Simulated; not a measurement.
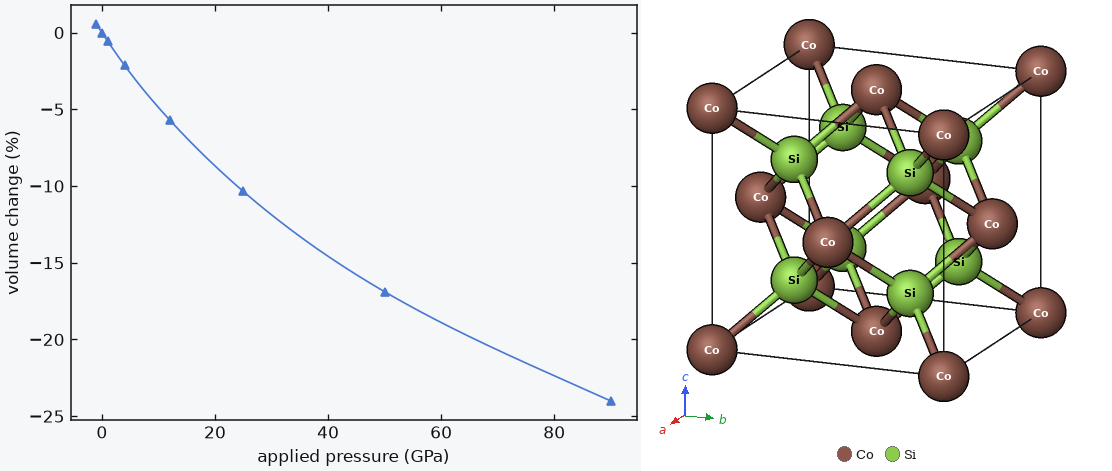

The picture above shows the volume change against applied pressure for CoSi₂, space group Fm-3m (No. 225). The conventional cell is drawn beside the plot.

Structure:
```xyz
3
Lattice="0.0000 2.6799 2.6799 2.6799 0.0000 2.6799 2.6799 2.6799 0.0000" Properties=species:S:1:pos:R:3 pbc="T T T"
Co    0.0000    0.0000    0.0000
Si    1.3399    1.3399    1.3399
Si    4.0198    4.0198    4.0198
```

Computed with an electronic-structure code: volume, enthalpy and cell of a crystal along a series of hydrostatic pressures at zero temperature, keeping its symmetry; changes are against the given cell; the k mesh follows the cell and the gap; plane waves with PAW datasets, Γ-centred k mesh; energies extrapolated to zero smearing. Level: PBE, no spin polarisation.

| setting | value |
| --- | --- |
| wave cutoff | 420 eV |
| occupations | Gaussian |
| k mesh at zero pressure | 14×14×14 |
| smearing width at zero pressure | 0.1 eV |

From this curve and the settings, what does the calculation give for the change of a and enthalpy change at the same points?

The change of a falls from 0.19 % at applied pressure −1 GPa to −8.75 % at 90 GPa. The enthalpy change rises from −0.08 eV/atom at applied pressure −1 GPa to 6.16 eV/atom at 90 GPa.

```tsv
applied pressure (GPa)	change of a (%)	enthalpy change (eV/atom)
-1	0.19	-0.08
0	0.00	0.00
1	-0.18	0.08
4	-0.72	0.32
12	-1.94	0.93
25	-3.57	1.89
50	-5.98	3.61
90	-8.75	6.16
```

Keep in mind: far from the equilibrium volume; no spin polarisation, a magnetic state may lie lower.

Run times: 8 timed runs behind this (inputs of 3 atoms) took 15 to 28 s of wall time each (median 22 s), on one thread of Intel Xeon Platinum 8488C (Sapphire Rapids), where recorded. Of these: PBE cell relaxation, 20 s. Launch command of the longest: `dft run input.yaml --threads 1 --pin off --max-ram 1331MiB --backend cpu --events-out ev --progress --plain --runs-dir out`. Some hosts were shared, so the times are rough. The program was a development build.
